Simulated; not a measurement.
ZnGa2O4, 56 atoms, a = 8.45 Å, b = 8.45 Å, c = 8.45 Å, α = 90.00°, β = 90.00°, γ = 90.00°.

Space group Fd-3m; a cell that goes back to a database of computed crystals (as listed there, or changed since), not necessarily the ambient phase.

Method: DFT PBE, scalar-relativistic, plane waves, PAW.

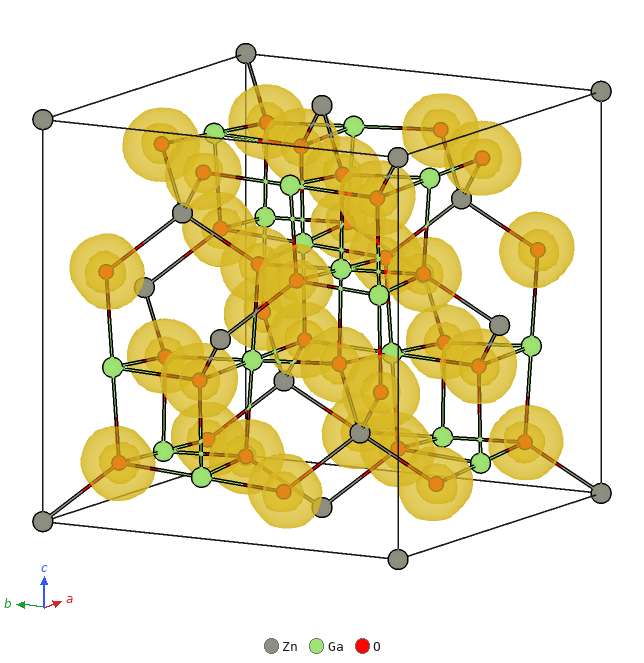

ZnGa2O4. Isosurface of the electron localisation function at 0.75 (yellow), seen at an oblique angle. Core shells and regions of very low density are left out. Sticks mark near contacts.

> Identify the bonds, lone pairs and shells in this picture.

The surface consists of 32 regions wrapped around O (the valence shell of each), counted in one cell of 56 atoms. Regions shared between cells count once.

Values along some short contacts:
Zn–O (2.00 Å): the ELF peaks at about 0.85 in the valence shell of O, 0.6 Å from its nucleus, and is about 0.25 at the midpoint: no localised pair shows between them. Ga–O (2.02 Å): the ELF peaks at about 0.85 in the valence shell of O, 0.6 Å from its nucleus, and is about 0.30 at the midpoint.

> Does the calculation give a band gap?

It is gapped, with a Kohn–Sham gap of 2.3 eV on the k-point mesh (the band edges may lie off the mesh, which would make the gap smaller).

The PBE cell relaxation behind this (14 atoms in its input) took 5.5 s (wall time) on 8 threads of Arm Neoverse V1, with a peak memory of 0.91 GiB. Launch command: `dft run input.yaml --threads 8 --pin off --max-ram 14336MiB --backend cpu --events-out ev --progress --plain --runs-dir out`. The host was shared, and the program was a development build.
